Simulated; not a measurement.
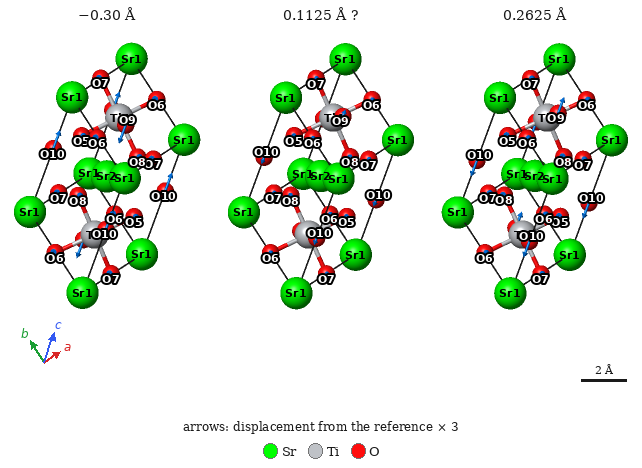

A scan of crystalline SrTiO3 (Pm-3m): a normal mode of wave vector (1/2, 1/2, 1/2) of the primitive cell, folded into a doubled cell, (one arbitrary combination within a set of 3 degenerate modes) is frozen in with the cell fixed, the amplitude being the largest displacement of an atom. Style: ball-and-stick. Shown: the cell of the calculation, from a free direction. Blue arrows: displacements from the reference.

Level of theory: DFT PBEsol, scalar-relativistic, plane waves, PAW. Set-up: plane-wave cutoff 420 eV; k-point mesh 6 × 6 × 6; occupations gaussian; smearing width 0.05 eV; no spin polarisation. Energies (free energies at the smearing named) are counted from the relaxed crystal.

| largest displacement (Å) | E − E(ref) (eV/cell) |
| --- | --- |
| −0.3000 | 2.00 |
| −0.1500 | 0.49 |
| 0.0000 | 0.00 |
| 0.0375 | 0.03 |
| 0.0750 | 0.12 |
| 0.1125 | ? |
| 0.1875 | 0.77 |
| 0.2250 | 1.11 |
| 0.2625 | 1.52 |

Question: One row is withheld. What is its energy?

Answer: A straight line between the two neighbours gives 0.34 eV/cell. A cubic through the four nearest rows (0.0375, 0.0750, 0.1875, 0.2250) gives, with Lagrange weights, (−0.3000)(0.03) + (1.0000)(0.12) + (0.5000)(0.77) + (−0.2000)(1.11) = 0.27 eV/cell. The calculation gives 0.27 eV/cell, so the cubic is right to the digits shown and the straight line 0.07 eV/cell too high, as the curve bends upwards here.

The whole profile:

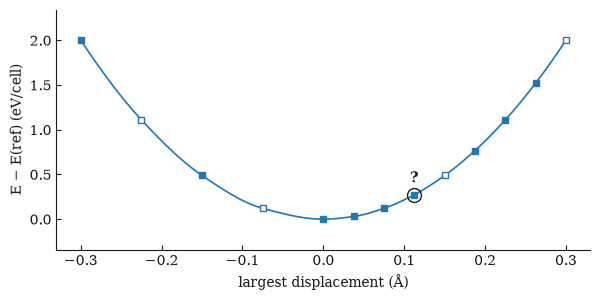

Wall-clock times, where recorded: PBEsol single point (9 runs, 10 atoms), 4.7 to 12 s each; PBEsol phonon run, 42 s. They ran on 2 threads of Arm Neoverse V1. Launch command: `dft run input.yaml --threads 2 --pin off --max-ram 5120MiB --backend cpu --events-out ev --progress --plain --runs-dir out`. This isn't a like-for-like benchmark. The hosts were shared with other jobs. The program was a development build.
